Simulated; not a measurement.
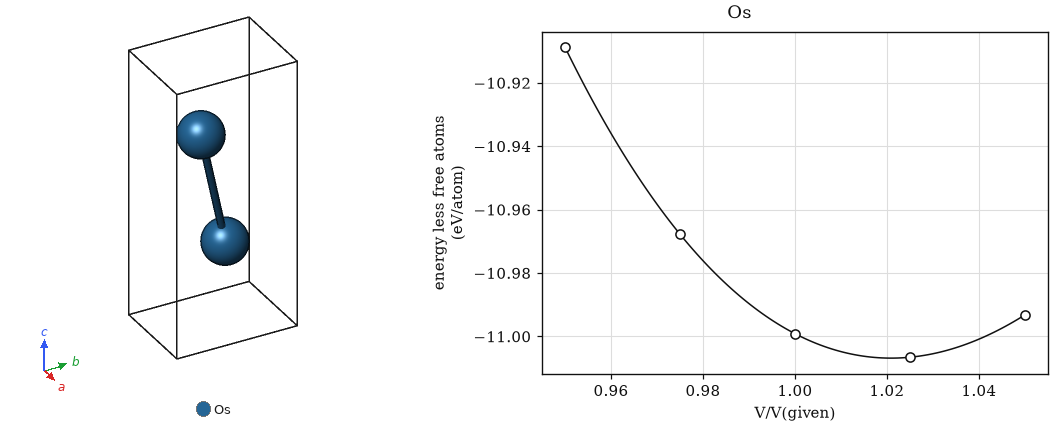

Plotted: energy less free atoms against V/V(given) for Os, space group P6_3/mmc (No. 194). The conventional cell is drawn beside the plot.

Structure:
```yaml
crystal:
  lattice:
    - [2.73410, 0.00000, 0.00000]
    - [-1.36705, 2.36780, 0.00000]
    - [0.00000, 0.00000, 4.31970]
  atoms:
    - { symbol: Os, position: [0.33333, 0.66667, 0.25000] }
    - { symbol: Os, position: [0.66667, 0.33333, 0.75000] }
```

Calculation: periodic Kohn-Sham DFT of a crystal at fixed atoms, scaled to the stated factor times the given cell; pressure positive in compression, energy less spherical unpolarised free atoms. Level: PBE.

- method: all-electron LAPW
- relativity: scalar
- k mesh: 15×15×9
- occupations: Fermi–Dirac
- smearing width: 0.05 eV
- basis error target: 0.5 (meV/atom)
- nucleus: Gaussian

V(given) is 13.98 Å³/atom.

From this curve and the settings, what does the calculation give for the pressure at the same points?

The pressure falls from 34.0 GPa at V/V(given) 0.950 to −10.4 GPa at 1.050, and changes sign near 1.021.

| V/V(given) | pressure (GPa) |
| --- | --- |
| 0.950 | 34.0 |
| 0.975 | 20.4 |
| 1.000 | 8.6 |
| 1.025 | −1.6 |
| 1.050 | −10.4 |

Note: no spin-orbit coupling on heavy atoms; shape and atomic fractions are frozen while scaling, which makes layered, chain and framework solids too stiff.

Run times: 5 timed runs behind this (inputs of 2 atoms) needed 55 to 72 s of wall time each (median 66 s), on one thread of Arm Neoverse V2 (where recorded). Some hosts were shared, so the times are rough. The program was a development build.
